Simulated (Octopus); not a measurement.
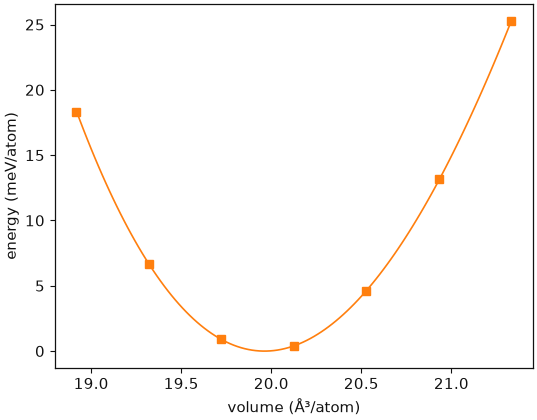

The plot gives the computed energy against volume.

Method: DFT on a real-space grid with pseudopotentials, no spin polarisation; energies at scaled volumes of the given cell, shape and fractions fixed, counted from the fit's minimum, third-order Birch-Murnaghan fit (Octopus 16.4). Level: PBEsol.

Question: For which of these solids was it computed?
A. NaI, Fm-3m (No. 225)
B. KTaO₃, Pm-3m (No. 221)
C. Si, P6_3/mmc (No. 194)

Answer: C, Si: energy from 0.36 meV/atom to 25.28 meV/atom, V0 19.96 Å³/atom, B0 97.5 GPa. The others give: KTaO₃, energy from −0.05 meV/atom to 32.11 meV/atom, V0 12.67 Å³/atom, B0 218 GPa; NaI, energy from −0.28 meV/atom to 8.97 meV/atom, V0 33.4 Å³/atom, B0 16.9 GPa.

For Si, limits of the calculation: the atomic fractions, and in a volume scan the shape, are frozen while scaling, which makes layered, chain and framework solids too stiff.

Timing: 22 of the runs behind this (PBEsol equation of state; inputs of 2 to 5 atoms) took 1.7 to 48 min of wall time each (median 4.7 min), on one thread of various AMD EPYC, Arm Neoverse and Intel Xeon processors. The hosts were shared, so the times are rough.
